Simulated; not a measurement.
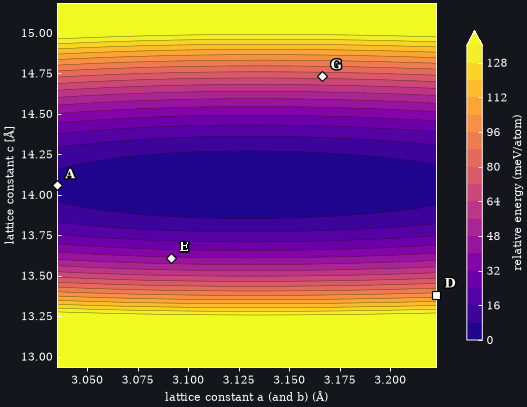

LiCNO (R3m, No. 160; 4 atoms in the cell). 
- The energy is mapped over the lattice constants a and c of the conventional cell.
- The first coordinate is: lattice constant a (and b); the second: lattice constant c.
- Nothing is relaxed (fractional coordinates fixed).
- The grid has 11 × 11 points.
- Points are written as (first, second).
- Energies are in meV/atom, from the lowest grid point.
- Method: DFT LDA, scalar-relativistic, plane waves, PAW. Settings: cutoff 520 eV, k-mesh 9×9×9, gaussian smearing 0.05 eV, no spin polarisation.

Drawn: filled contours, one colour for all values above the top of the scale, lettered points. Between grid points the surface is interpolated.

Q: Is D the lowest point of the computed grid?

A: No. D lies 99 meV/atom above the lowest grid point, which is at (3.129 Å, 14.058 Å).

Q: Rank the lettered points by energy, lowest first.

A: A (6 meV/atom), E (41 meV/atom), G (75 meV/atom), D (99 meV/atom).

The run behind this (4 atoms in its input) took 5.4 min (wall time) on one thread of Intel Xeon 6975P-C (Granite Rapids). The command was `dft run input.yaml --threads 1 --pin off --max-ram 2048MiB --backend cpu --events-out ev --progress --plain --runs-dir out`. The host was shared with other jobs. The program was a development build.
